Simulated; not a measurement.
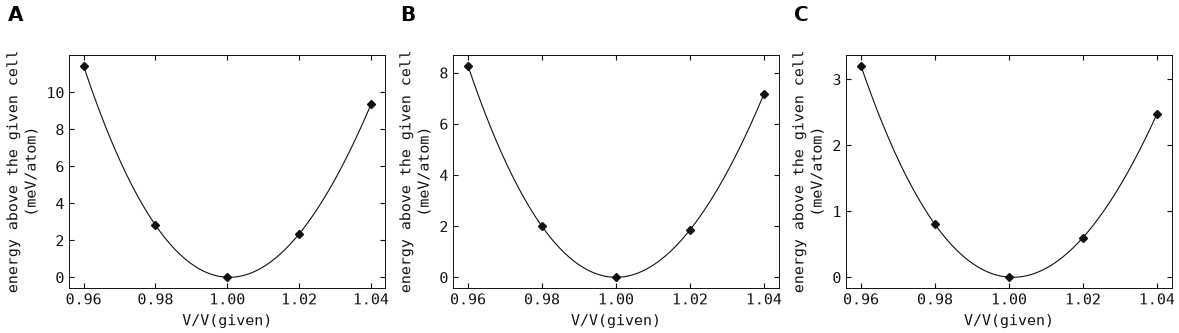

Each panel shows the energy above the given cell against V/V(given) for one of these solids: K₂S, P6_3/mmc (No. 194), 28.4 Å³/atom; Sb₂Au, Fm-3m (No. 225), 26.7 Å³/atom; ZnS, F-43m (No. 216), 19.6 Å³/atom.

Method: plane-wave density functional theory, PAW datasets, Gaussian smearing 0.05 eV: equation of state, the given zero-pressure cell scaled in volume with shape and atoms relaxed (as far as symmetry leaves them free). Level: r2SCAN, no spin polarisation. The state reached is without moments.

> Match the panels to the solids.

A is Sb₂Au (energy above the given cell from 0.00 meV/atom to 11.42 meV/atom); B is ZnS (energy above the given cell from 0.00 meV/atom to 8.26 meV/atom); C is K₂S (energy above the given cell from 0.00 meV/atom to 3.20 meV/atom).

For Sb₂Au, limits of the calculation: no spin-orbit coupling, which matters for these elements.

Time and hardware: 15 of the runs behind this (inputs of 2 to 6 atoms) needed 1.3 to 26 s of wall time each (median 1.9 s), on 4 threads of Arm Neoverse V1. The hosts were shared with other jobs. The program was a development build.
